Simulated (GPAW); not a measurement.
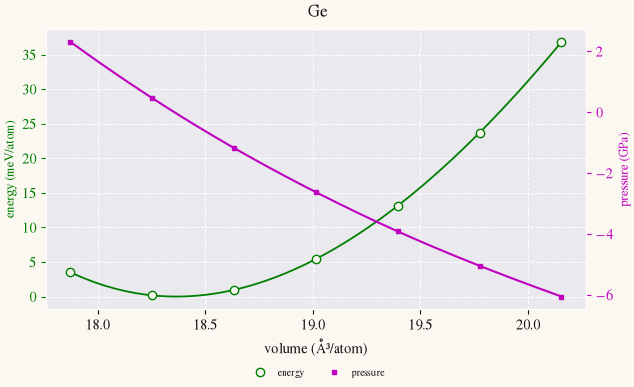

Caption: Energy and pressure against volume for Ge, space group Imma (No. 74).

A third-order Birch–Murnaghan fit gives V0 = 18.36 Å³/atom, B0 = 81.2 GPa and B′ = 4.9. The energy is 3.52 meV/atom at volume 17.87 Å³/atom and 36.84 meV/atom at 20.16 Å³/atom; the lowest computed point is at volume 18.25 Å³/atom (0.18 meV/atom). The pressure falls from 2.31 GPa at volume 17.87 Å³/atom to −6.06 GPa at 20.16 Å³/atom, and changes sign near 18.36 Å³/atom.

How it was computed, with GPAW 26.7.0: PAW DFT in plane waves, on a grid or in atomic orbitals, no spin polarisation; energies at scaled volumes of the given cell, shape and fractions fixed, counted from the fit's minimum, third-order Birch-Murnaghan fit. Level: PBEsol.

- k mesh: 11×11×11
- occupations: Fermi–Dirac
- smearing width: 0.05 eV
- potentials: PAW data sets made by gpaw setup for the functional
- wave cutoff: 600 eV
- program settings: basis pw

Cell as given: a = 3.914 Å, b = 3.914 Å, c = 3.914 Å, α = 100.77°, β = 94.74°, γ = 136.93°; 2 atoms.

Note: the atomic fractions, and in a volume scan the shape, are frozen while scaling, which makes layered, chain and framework solids too stiff.

The PBEsol equation of state behind this (2 atoms in its input) took 8.4 min of wall time on one thread of Arm Neoverse V2. The host was shared, so the time is rough.
